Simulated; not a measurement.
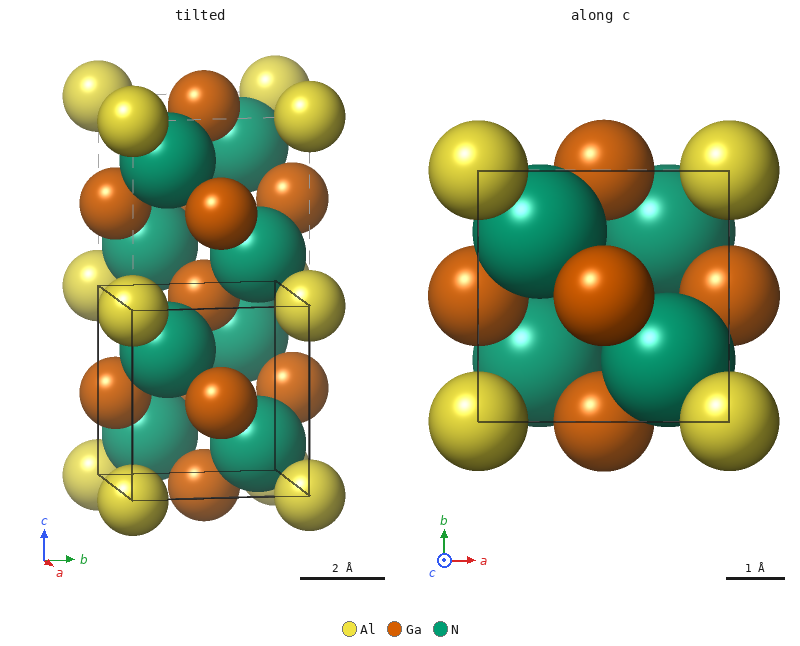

This space-filling model is shown slightly off an axis and along the c axis. The conventional unit cell (solid box) is repeated to 1×1×2 cells.

AlGa$_{3}$N$_{4}$, space group P-42m (No. 111), a = 4.33 Å, b = 4.33 Å, c = 4.60 Å, α = 90.00°, β = 90.00°, γ = 90.00°.

Method used: DFT r2SCAN, scalar-relativistic, plane waves, PAW. It ran with cutoff 500 eV, a 6×6×6 grid in reciprocal space, Gaussian smearing of 0.02 eV, no spin polarisation.

> Metal or not?

A semiconductor at this level, with a gap of 2.93 eV.

> What is the pressure at this volume?

The computed pressure is 6.3 GPa (compressed: it would expand). The stress isn't hydrostatic: its largest component is 9.4 GPa in size.

Provenance: a structure listed in the Materials Project. Later steps of the study changed the cell or its atoms. The program was used for an electronic-structure calculation on it.

At this level of theory the cell isn't at rest (compressed, at 6 GPa), so its distances can differ from those at equilibrium, the more so the softer the solid.

The run behind this (8 atoms in its input, 2 SCF iterations) took 58 s (wall time) on 2 threads of Intel Xeon at 2.5 GHz (Skylake/Cascade Lake), with a peak memory of 0.55 GiB. The host was shared, so the time is rough. The program was a development build.
